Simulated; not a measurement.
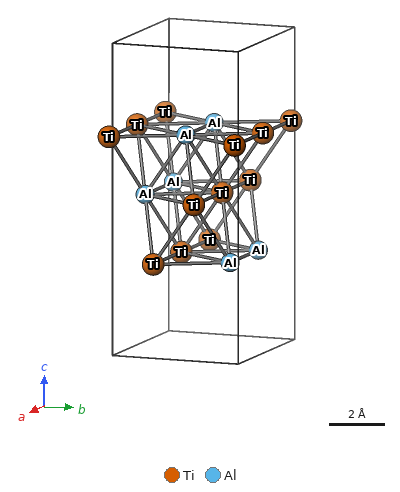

**Figure 1.** The starting structure (ball-and-stick view of the 2 × 1 repeat of the cell, with the vacuum cut short, seen slightly off an axis). An atom can appear more than once, as a periodic image.

## Geometry relaxation, with input and output: TiAl (part 1 of 2)

- system: TiAl (slab, 6 atoms in the cell)
- method: DFT PBE, scalar-relativistic, plane waves, PAW, no spin polarisation

The structure derives from an entry of the Crystallography Open Database. The input holds or restrains some coordinates.

**Output**
```
Engine: dft, aarch64-unknown-linux-gnu
Pseudopotentials: kind: paw
Pseudopotential: Ti, paw, valence charge 12, recommended cutoff 420 eV (normal), Ti.paw
Pseudopotential: Al, paw, valence charge 3, recommended cutoff 420 eV (normal), Al.paw
Functional definition: PBE
  parameter kappa = 0.804
  parameter beta = 0.06672455060314922
  exchange = pbe_x(kappa = kappa, mu = beta*pi^2/3)
  correlation = pbe_c(beta = beta)
Crystal: 6 atoms, lattice volume = 260.833 Å³
Basis set: ecut = 420 eV, 5143 PW (Γ), exchange–correlation on 40×72×250 points (8 copies of the dense FFT grid, shifted against one another)
Bands: 29, of which v1, the nominal top of the filled ones, is band 23 counted from 1 (22 counted from 0)
Symmetry: 2 space group operations
k-points: 24 of 60 (time reversal used)
Non-local potential: Ti, projectors of the file, l = 0: 3, l = 1: 2, l = 2: 3, l = 3: 1
Non-local potential: Al, projectors of the file, l = 0: 2, l = 1: 2, l = 2: 1
PAW form: soft (Blöchl's): semilocal exchange-correlation on the pseudo side does not see the compensation charge
PAW one-centre angular grid: Ti, 590 points (default); XC on 64 Gauss nodes
PAW one-centre angular grid: Al, 110 points (default); XC on 64 Gauss nodes
Initial density: superposition of atomic densities (neutral atoms: chi_scale 0, normalization atom), corrected by the library's trained network
Initial wavefunctions: pseudopotential atomic-orbital guess
Functional: x = pbe(κ = 0.804, μ = 0.2195149727645171), c = pbe(β = 0.06672455060314922)
SCF iter   1: F=—  HF=-9110.950858 eV  |F-HF|=—  |Δ(HF+E_count)|=         —  Δρ=6.44e-3  dr2=3.52e-1  ethr=1.77e-3  p=0.000 e·Å  D=7.58e-13 V/Å  ΔV_dip=-0.00 eV  dr2_dipole=5.82e-9  V_vac-E_F(+/−)=4.27/4.27 eV  ⟨swp⟩=7.7  Hψ=3414  notcnv=0
efield: sawtooth ramp at fractional position 0.9800 (placed from the atoms, in the widest stretch of the axis that holds none; the zero of the levels goes with the place), width 0.0400; the density the first Hamiltonian is built on has a dipole p = 0.000 e·Å; the dipole correction subtracts the counter field D = 7.58e-13 V/Å, which shifts the + side's vacuum level by -0.00 eV against the − side's; the planar-averaged density in the ramp window peaks in size at 2.2e-5 e/Å³
preconditioner: auto → LDOS  [metal: Δε(μ)=0.033 eV  Ē_g=3.474 eV  σ=0.100 eV  W_gap=0.18  n_scr=30 (ndim 8)  ℏωp=10.5 eV  f_vac=0.514  D(μ)=6.28/eV (n_scr^D=30)  β→1.0]
SCF iter   2: F=—  HF=-9110.942916 eV  |F-HF|=—  |Δ(HF+E_count)|=   7.94e-3  Δρ=3.49e-3  dr2=8.45e-2  ethr=7.81e-4  p=-0.000 e·Å  D=-2.44e-5 V/Å  ΔV_dip=0.00 eV  dr2_dipole=4.86e-7  V_vac-E_F(+/−)=4.16/4.16 eV  ⟨swp⟩=2.0  Hψ=955  notcnv=0  defer=12
SCF iter   3: F=—  HF=-9110.939735 eV  |F-HF|=—  |Δ(HF+E_count)|=   3.18e-3  Δρ=1.01e-3  dr2=7.24e-3  ethr=1.88e-4  p=0.000 e·Å  D=2.87e-6 V/Å  ΔV_dip=-0.00 eV  dr2_dipole=1.64e-7  V_vac-E_F(+/−)=4.18/4.18 eV  ⟨swp⟩=1.8  Hψ=744  notcnv=0  defer=12
SCF iter   4: F=—  HF=-9110.939655 eV  |F-HF|=—  |Δ(HF+E_count)|=   8.00e-5  Δρ=2.75e-4  dr2=4.44e-4  ethr=1.61e-5  p=-0.000 e·Å  D=-3.43e-6 V/Å  ΔV_dip=0.00 eV  dr2_dipole=6.32e-9  V_vac-E_F(+/−)=4.17/4.17 eV  ⟨swp⟩=2.0  Hψ=890  notcnv=0  defer=5
iter 5 did not close the SCF: its close was put off for the readings that it lacked (scf_convergence_deferred on its scf_iter line)
SCF iter   5: F=-9110.939724 eV  HF=-9110.939711 eV  |F-HF|=1.39e-5  |Δ(HF+E_count)|=   5.56e-5  Δρ=8.60e-5  dr2=1.19e-5  ethr=9.86e-7  p=-0.000 e·Å  D=-3.47e-7 V/Å  ΔV_dip=0.00 eV  dr2_dipole=3.52e-9  V_vac-E_F(+/−)=4.17/4.17 eV  ⟨swp⟩=1.9  Hψ=806  notcnv=0  defer=4
SCF iter   6: F=-9110.939727 eV  HF=-9110.939727 eV  |F-HF|=6.68e-8  |Δ(HF+E_count)|=   1.67e-5  Δρ=3.32e-5  dr2=3.54e-6  ethr=2.65e-8  p=-0.000 e·Å  D=-1.08e-6 V/Å  ΔV_dip=0.00 eV  dr2_dipole=9.85e-11  V_vac-E_F(+/−)=4.17/4.17 eV  ⟨swp⟩=7.6  Hψ=3458  notcnv=0
SCF 1 converged in 6 iterations: F = -9110.939727 eV  dr2 = 3.54e-6
  greatest PAW one-centre occupation: 0.999 electrons in one spin orbital (limit 2), on the Ti atom at site 2 (counted from 0), in its partial waves of l = 0
relax step   1: F+E_penalty+E_count = -9110.93972717 eV  Δ(F+E_penalty+E_count) = +0.000e0 eV  max|allowed force component| = 4.132e-1 eV/Å  Δτ_max = 0.0000 Å  (6 SCF iters, dr2 threshold 2.25e-5 eV, accepted)
Initial density: handed on by an earlier stage of this run
Initial wavefunctions: those handed on with the density
iter 1 solved again at ethr=1.04e-3 eV; its pass at ethr=3.10e-3 eV (dr2=4.70e-1 eV) is discarded
SCF iter   1: F=—  HF=-9110.987203 eV  |F-HF|=—  |Δ(HF+E_count)|=         —  Δρ=7.32e-3  dr2=3.97e-1  ethr=1.04e-3  p=-0.000 e·Å  D=-1.09e-6 V/Å  ΔV_dip=0.00 eV  dr2_dipole=2.58e-2  V_vac-E_F(+/−)=4.25/4.25 eV  ⟨swp⟩=1.5  Hψ=3020  notcnv=0  defer=11
efield: sawtooth ramp at fractional position 0.9800 (handed on by an earlier solve), width 0.0400; the density the first Hamiltonian is built on has a dipole p = -0.000 e·Å; the dipole correction subtracts the counter field D = -1.09e-6 V/Å, which shifts the + side's vacuum level by +0.00 eV against the − side's; the planar-averaged density in the ramp window peaks in size at 4.4e-6 e/Å³
preconditioner: auto → LDOS  [metal: Δε(μ)=0.043 eV  Ē_g=3.520 eV  σ=0.100 eV  W_gap=0.23  n_scr=30 (ndim 8)  ℏωp=10.5 eV  f_vac=0.522  D(μ)=5.76/eV (n_scr^D=28)  β→1.0]
SCF iter   2: F=—  HF=-9110.965450 eV  |F-HF|=—  |Δ(HF+E_count)|=   2.18e-2  Δρ=3.87e-3  dr2=1.00e-1  ethr=8.82e-4  p=-0.003 e·Å  D=-2.27e-3 V/Å  ΔV_dip=0.04 eV  dr2_dipole=2.02e-3  V_vac-E_F(+/−)=4.20/4.16 eV  ⟨swp⟩=2.2  Hψ=1041  notcnv=0  defer=11
SCF iter   3: F=—  HF=-9110.958788 eV  |F-HF|=—  |Δ(HF+E_count)|=   6.66e-3  Δρ=1.26e-3  dr2=7.25e-3  ethr=2.23e-4  p=-0.006 e·Å  D=-4.16e-3 V/Å  ΔV_dip=0.08 eV  dr2_dipole=1.51e-6  V_vac-E_F(+/−)=4.28/4.20 eV  ⟨swp⟩=2.2  Hψ=1169  notcnv=0  defer=12
SCF iter   4: F=—  HF=-9110.958000 eV  |F-HF|=—  |Δ(HF+E_count)|=   7.88e-4  Δρ=4.34e-4  dr2=7.46e-4  ethr=1.61e-5  p=-0.008 e·Å  D=-5.52e-3 V/Å  ΔV_dip=0.10 eV  dr2_dipole=1.09e-4  V_vac-E_F(+/−)=4.30/4.20 eV  ⟨swp⟩=2.8  Hψ=1277  notcnv=0  defer=17
SCF iter   5: F=—  HF=-9110.958185 eV  |F-HF|=—  |Δ(HF+E_count)|=   1.84e-4  Δρ=2.00e-4  dr2=9.81e-5  ethr=1.66e-6  p=-0.009 e·Å  D=-6.34e-3 V/Å  ΔV_dip=0.12 eV  dr2_dipole=9.00e-8  V_vac-E_F(+/−)=4.31/4.20 eV  ⟨swp⟩=2.5  Hψ=947  notcnv=0  defer=17
SCF iter   6: F=—  HF=-9110.958296 eV  |F-HF|=—  |Δ(HF+E_count)|=   1.11e-4  Δρ=5.76e-5  dr2=1.10e-5  ethr=2.18e-7  p=-0.010 e·Å  D=-7.18e-3 V/Å  ΔV_dip=0.13 eV  dr2_dipole=2.73e-8  V_vac-E_F(+/−)=4.33/4.20 eV  ⟨swp⟩=2.1  Hψ=956  notcnv=0  defer=17
SCF iter   7: F=-9110.958300 eV  HF=-9110.958302 eV  |F-HF|=1.44e-6  |Δ(HF+E_count)|=   5.68e-6  Δρ=2.83e-5  dr2=3.86e-6  ethr=2.37e-8  p=-0.011 e·Å  D=-7.35e-3 V/Å  ΔV_dip=0.14 eV  dr2_dipole=1.21e-7  V_vac-E_F(+/−)=4.33/4.20 eV  ⟨swp⟩=12.0  Hψ=3301  notcnv=0
SCF 2 converged in 7 iterations: F = -9110.958300 eV  dr2 = 3.86e-6
relax step   2: F+E_penalty+E_count = -9110.95830034 eV  Δ(F+E_penalty+E_count) = -1.857e-2 eV  max|allowed force component| = 3.710e-1 eV/Å  Δτ_max = 0.1940 Å  (7 SCF iters, dr2 threshold 1.07e-5 eV, accepted)
SCF iter   1: F=—  HF=-9110.977588 eV  |F-HF|=—  |Δ(HF+E_count)|=         —  Δρ=2.95e-3  dr2=8.64e-2  ethr=9.12e-4  p=-0.011 e·Å  D=-7.35e-3 V/Å  ΔV_dip=0.14 eV  dr2_dipole=1.73e-3  V_vac-E_F(+/−)=4.31/4.17 eV  ⟨swp⟩=3.5  Hψ=1664  notcnv=0  defer=18
efield: sawtooth ramp at fractional position 0.9800 (handed on by an earlier solve), width 0.0400; the density the first Hamiltonian is built on has a dipole p = -0.011 e·Å; the dipole correction subtracts the counter field D = -7.35e-3 V/Å, which shifts the + side's vacuum level by +0.14 eV against the − side's; the planar-averaged density in the ramp window peaks in size at 2.1e-6 e/Å³
preconditioner: auto → LDOS  [metal: Δε(μ)=0.017 eV  Ē_g=3.491 eV  σ=0.100 eV  W_gap=0.10  n_scr=30 (ndim 8)  ℏωp=10.5 eV  f_vac=0.516  D(μ)=7.71/eV (n_scr^D=40)  β→1.0]
SCF iter   2: F=—  HF=-9110.972013 eV  |F-HF|=—  |Δ(HF+E_count)|=   5.58e-3  Δρ=1.62e-3  dr2=1.98e-2  ethr=1.92e-4  p=-0.010 e·Å  D=-7.11e-3 V/Å  ΔV_dip=0.13 eV  dr2_dipole=2.15e-3  V_vac-E_F(+/−)=4.33/4.19 eV  ⟨swp⟩=2.0  Hψ=1060  notcnv=0  defer=18
SCF iter   3: F=—  HF=-9110.971486 eV  |F-HF|=—  |Δ(HF+E_count)|=   5.27e-4  Δρ=5.18e-4  dr2=1.47e-3  ethr=4.40e-5  p=-0.009 e·Å  D=-6.28e-3 V/Å  ΔV_dip=0.12 eV  dr2_dipole=1.21e-4  V_vac-E_F(+/−)=4.30/4.18 eV  ⟨swp⟩=2.1  Hψ=998  notcnv=0  defer=18
SCF iter   4: F=—  HF=-9110.971381 eV  |F-HF|=—  |Δ(HF+E_count)|=   1.05e-4  Δρ=2.58e-4  dr2=3.64e-4  ethr=3.27e-6  p=-0.009 e·Å  D=-6.12e-3 V/Å  ΔV_dip=0.11 eV  dr2_dipole=1.62e-5  V_vac-E_F(+/−)=4.30/4.18 eV  ⟨swp⟩=2.8  Hψ=1234  notcnv=0  defer=18
SCF iter   5: F=—  HF=-9110.971389 eV  |F-HF|=—  |Δ(HF+E_count)|=   7.50e-6  Δρ=9.74e-5  dr2=2.70e-5  ethr=8.09e-7  p=-0.008 e·Å  D=-5.87e-3 V/Å  ΔV_dip=0.11 eV  dr2_dipole=3.34e-6  V_vac-E_F(+/−)=4.29/4.18 eV  ⟨swp⟩=1.6  Hψ=745  notcnv=0  defer=18
SCF iter   6: F=-9110.971414 eV  HF=-9110.971414 eV  |F-HF|=1.36e-7  |Δ(HF+E_count)|=   2.49e-5  Δρ=3.12e-5  dr2=2.68e-6  ethr=1.91e-8  p=-0.008 e·Å  D=-5.60e-3 V/Å  ΔV_dip=0.10 eV  dr2_dipole=1.70e-8  V_vac-E_F(+/−)=4.29/4.18 eV  ⟨swp⟩=12.0  Hψ=3390  notcnv=0
SCF 3 converged in 6 iterations: F = -9110.971414 eV  dr2 = 2.68e-6
relax step   3: F+E_penalty+E_count = -9110.97141357 eV  Δ(F+E_penalty+E_count) = -1.311e-2 eV  max|allowed force component| = 3.768e-2 eV/Å  Δτ_max = 0.0681 Å  (6 SCF iters, dr2 threshold 8.60e-6 eV, accepted)
SCF iter   1: F=—  HF=-9110.971800 eV  |F-HF|=—  |Δ(HF+E_count)|=         —  Δρ=4.87e-4  dr2=2.79e-3  ethr=2.33e-5  p=-0.008 e·Å  D=-5.60e-3 V/Å  ΔV_dip=0.10 eV  dr2_dipole=3.62e-4  V_vac-E_F(+/−)=4.28/4.18 eV  ⟨swp⟩=2.0  Hψ=1279  notcnv=0
efield: sawtooth ramp at fractional position 0.9800 (handed on by an earlier solve), width 0.0400; the density the first Hamiltonian is built on has a dipole p = -0.008 e·Å; the dipole correction subtracts the counter field D = -5.60e-3 V/Å, which shifts the + side's vacuum level by +0.10 eV against the − side's; the planar-averaged density in the ramp window peaks in size at 2.0e-6 e/Å³
preconditioner: auto → LDOS  [metal: Δε(μ)=0.031 eV  Ē_g=3.484 eV  σ=0.100 eV  W_gap=0.17  n_scr=30 (ndim 8)  ℏωp=10.5 eV  f_vac=0.516  D(μ)=7.29/eV (n_scr^D=36)  β→1.0]
SCF iter   2: F=—  HF=-9110.971664 eV  |F-HF|=—  |Δ(HF+E_count)|=   1.36e-4  Δρ=2.30e-4  dr2=4.06e-4  ethr=6.21e-6  p=-0.008 e·Å  D=-5.53e-3 V/Å  ΔV_dip=0.10 eV  dr2_dipole=3.32e-5  V_vac-E_F(+/−)=4.29/4.18 eV  ⟨swp⟩=1.8  Hψ=999  notcnv=0
SCF iter   3: F=—  HF=-9110.971659 eV  |F-HF|=—  |Δ(HF+E_count)|=   5.13e-6  Δρ=6.85e-5  dr2=2.25e-5  ethr=9.03e-7  p=-0.008 e·Å  D=-5.39e-3 V/Å  ΔV_dip=0.10 eV  dr2_dipole=3.14e-9  V_vac-E_F(+/−)=4.28/4.18 eV  ⟨swp⟩=2.0  Hψ=938  notcnv=0
SCF iter   4: F=—  HF=-9110.971579 eV  |F-HF|=—  |Δ(HF+E_count)|=   8.07e-5  Δρ=3.40e-5  dr2=5.05e-6  ethr=4.99e-8  p=-0.008 e·Å  D=-5.38e-3 V/Å  ΔV_dip=0.10 eV  dr2_dipole=2.92e-7  V_vac-E_F(+/−)=4.28/4.18 eV  ⟨swp⟩=3.2  Hψ=1320  notcnv=0
SCF iter   5: F=—  HF=-9110.971581 eV  |F-HF|=—  |Δ(HF+E_count)|=   2.14e-6  Δρ=9.11e-6  dr2=1.54e-7  ethr=1.12e-8  p=-0.008 e·Å  D=-5.32e-3 V/Å  ΔV_dip=0.10 eV  dr2_dipole=4.99e-9  V_vac-E_F(+/−)=4.28/4.18 eV  ⟨swp⟩=2.2  Hψ=857  notcnv=0
SCF iter   6: F=-9110.971581 eV  HF=-9110.971581 eV  |F-HF|=2.06e-8  |Δ(HF+E_count)|=   3.23e-7  Δρ=3.45e-6  dr2=3.00e-8  ethr=2.22e-10  p=-0.008 e·Å  D=-5.31e-3 V/Å  ΔV_dip=0.10 eV  dr2_dipole=3.79e-10  V_vac-E_F(+/−)=4.28/4.18 eV  ⟨swp⟩=9.0  Hψ=3061  notcnv=0
SCF 4 converged in 6 iterations: F = -9110.971581 eV  dr2 = 3.00e-8
relax step   4: F+E_penalty+E_count = -9110.97158110 eV  Δ(F+E_penalty+E_count) = -1.675e-4 eV  max|allowed force component| = 1.691e-3 eV/Å  Δτ_max = 0.0067 Å  (6 SCF iters, accepted)
```

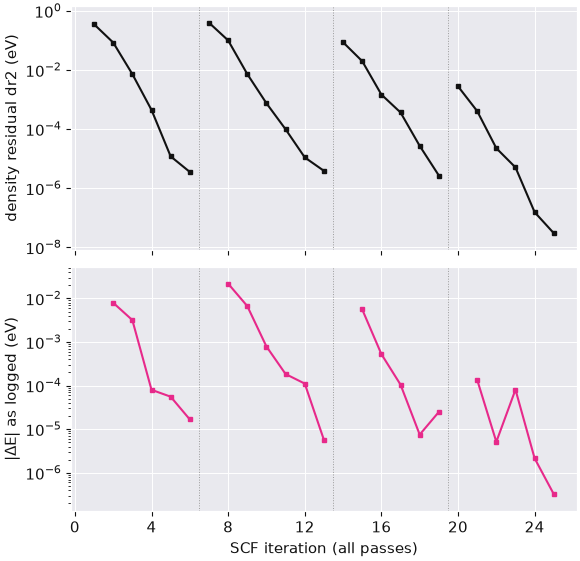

**Figure 2.** Convergence of the self-consistent field: density residual dr2 and size of the energy change against the SCF iteration. The dotted lines part the SCF passes of the relaxation: geometry steps, rejected trials and re-solves on a re-selected basis. The passes take 6, 7, 6 and 6 iterations.

A run of the PBE relaxation behind this (6 atoms in its input) took 19 s on 4 threads of Arm Neoverse V1, with a peak memory of 0.6 GiB. Command: `dft run input.yaml --threads 4 --pin off --max-ram 12288MiB --backend cpu --events-out ev --progress --plain --runs-dir out`. The host was shared, and the program was a development build.
